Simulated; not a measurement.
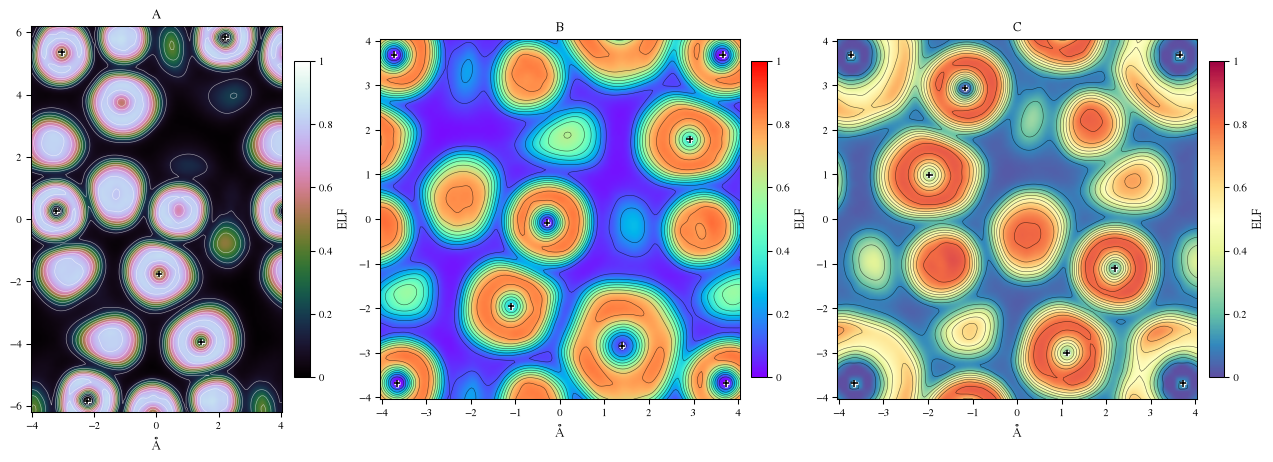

The electron localisation function of 3 systems, each on a plane through atoms (crosses mark nuclei in the plane).

Method: DFT PBE, scalar-relativistic, plane waves, PAW.

System 1: Zr₈O₁₅F (cell with a defect), the (101) plane of the calculation cell. The program warned that a starting moment wasn't kept; spin-polarised, but the moments vanished.

```
Zr F O
1.0
    -4.29744    0.00000   -5.29176
     5.18957    5.24208   -0.01199
     5.18957   -5.24208   -0.01199
Zr F O
8 1 15
Direct
  0.20515 0.42652 0.48379
  0.20890 0.94510 0.98974
  0.71246 0.49292 0.95029
  0.70742 0.98675 0.44438
  0.29997 0.02748 0.56089
  0.29157 0.51451 0.05525
  0.79039 0.05820 0.01107
  0.77638 0.54974 0.51402
  0.15271 0.69188 0.51699
  0.14857 0.19614 0.01658
  0.64068 0.01353 0.69145
  0.65819 0.52895 0.20084
  0.98129 0.39769 0.14115
  0.98144 0.88495 0.62870
  0.51746 0.35600 0.60484
  0.52120 0.86444 0.10839
  0.48102 0.14177 0.89681
  0.47629 0.63530 0.39871
  0.01865 0.10117 0.35577
  0.01980 0.60506 0.85739
  0.35358 0.48422 0.80494
  0.34969 0.98032 0.30845
  0.85222 0.80846 0.97781
  0.85499 0.30891 0.48174
```

System 2: Zr₈SeO₁₅ (cell with a defect), the (100) plane of the calculation cell. 

System 3: Zr₈TeO₁₅ (cell with a defect), the (100) plane of the calculation cell. 

Question: Match each panel to its system.

Answer: Panel A is system 1, Zr₈O₁₅F: the plane holds Zr, F and O. Panel B is system 2, Zr₈SeO₁₅: the plane holds Zr, Se and O. Zr–O (2.05 Å): the ELF peaks at about 0.85 in the valence shell of O, 0.6 Å from its nucleus, and drops to about 0.25 between the two atoms (no shared electron pair shows on this line). Panel C is system 3, Zr₈TeO₁₅: the plane holds Zr, Te and O.

Run times: 3 timed runs behind this (PBE relaxation; inputs of 24 atoms) took 56 to 77 s of wall time each, on 8 threads of Arm Neoverse V1. Launch command: `dft run input.yaml --threads 8 --pin off --max-ram 16384MiB --backend cpu --events-out ev --progress --plain --runs-dir out`. The hosts were shared with other jobs. The program was a development build.
